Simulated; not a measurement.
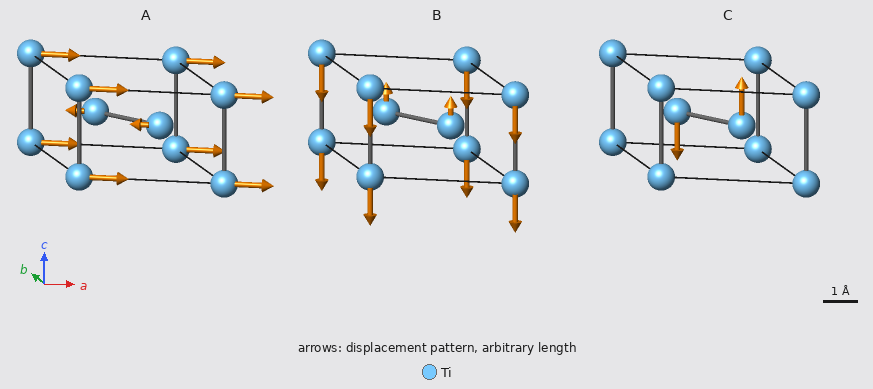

Three optical modes of a crystal of Ti relaxed at 7 GPa at the zone centre, in no order (one member of each degenerate set). Displacements are drawn as orange arrows; their common scale and sign are arbitrary. The picture is a ball-and-stick view of the cell of the calculation, seen slightly off an axis.

The calculation used DFT PBEsol, scalar-relativistic, plane waves, PAW. Settings: plane-wave cutoff 420 eV; k-point mesh 12 × 12 × 14; occupations fermi dirac; smearing width 0.15 eV; target pressure 7 GPa; no spin polarisation.

The frequencies depend somewhat on the k-mesh and the smearing.

Order them from the lowest to the highest frequency (imaginary ones first).

C (130 cm⁻¹), A (197 cm⁻¹), B (231 cm⁻¹). C, B₁g: The Ti (1a) atoms stay at rest; all motion is along c; atoms of one kind move against one another, with no net shift of their sublattice. A, E₁u: The Ti (1a) sublattice moves against the Ti (2d) sublattice, along a. B, A₂u: The Ti (1a) sublattice moves against the Ti (2d) sublattice, along c. The crystal is metallic in this run.

Run time: the PBEsol phonon run behind this took 2.2 min on one thread of Intel Xeon Platinum 8488C (Sapphire Rapids), with a peak memory of 1.6 GiB. Command: `dft run input.yaml --threads 1 --pin off --max-ram 3072MiB --backend cpu --events-out ev --progress --plain --runs-dir out`. The host was shared, and the program was a development build.
